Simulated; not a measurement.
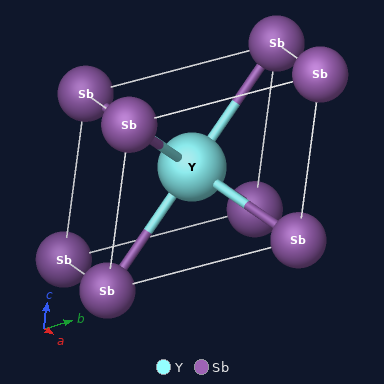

System: YSb, space group Fm-3m (No. 225). The picture shows the cell.

The given structure:
```yaml
crystal:
  lattice:
    - [0.00000, 3.09500, 3.09500]
    - [3.09500, 0.00000, 3.09500]
    - [3.09500, 3.09500, 0.00000]
  atoms:
    - { symbol: Y, position: [0.50000, 0.50000, 0.50000] }
    - { symbol: Sb, position: [0.00000, 0.00000, 0.00000] }
```

Method: all atoms of one element of a crystal moved along a line, all else fixed, by plane-wave density functional theory with PAW datasets, free energies less that of the undisturbed cell, pressure positive in compression; scalar-relativistic. Level: r2SCAN, no spin polarisation.

- wave cutoff: 500 eV
- k mesh: 14×14×14
- occupations: Gaussian
- smearing width: 0.15 eV
- k shift: (0, 0, 0) (mesh steps)
- start: as given
- moved element: Y
- direction: (0.7071, 0.7071, 0) (Cartesian unit vector)

Predict the energy change, force along the direction (sum over moved atoms) and pressure against displacement. The displacement takes the values −0.100, −0.050, 0.000, 0.075 Å.

The energy rises on both sides of the starting structure, which is therefore the lowest of these points. The energy change is 0.0247 eV/cell at displacement −0.100 Å and 0.0139 eV/cell at 0.075 Å; the lowest computed point is at displacement 0.000 Å (0.0000 eV/cell), and no other minimum shows among the points. The force along the direction (sum over moved atoms) falls from 0.4944 eV/Å at displacement −0.100 Å to −0.3704 eV/Å at 0.075 Å, and changes sign near 0.000 Å. The pressure goes from 0.829 GPa at displacement −0.100 Å to 0.729 GPa at 0.075 Å, not monotonically, with a low of 0.600 GPa at 0.000 Å.

```csv
displacement (Å),energy change (eV/cell),force along the direction (sum over moved atoms) (eV/Å),pressure (GPa)
-0.100,0.0247,0.4944,0.829
-0.050,0.0062,0.2466,0.658
0.000,0.0000,0.0000,0.600
0.075,0.0139,-0.3704,0.729
```

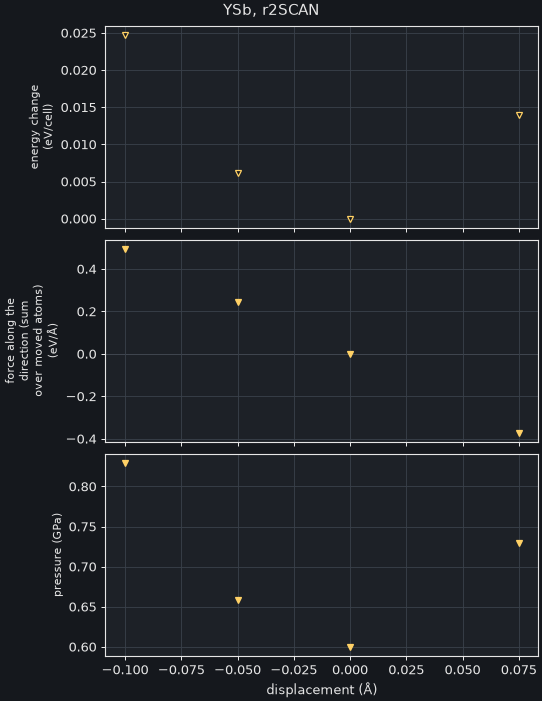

Caveats: reference crystal is not relaxed.

Run times: 4 of the runs behind this (r2SCAN single point; inputs of 2 atoms) took 18 s to 1.8 min of wall time each, on one thread of Arm Neoverse V1. Launch command: `dft run input.yaml --threads 1 --pin off --max-ram 2560MiB --backend cpu --events-out ev --progress --plain --runs-dir out`. The hosts were shared with other jobs. The program was a development build.
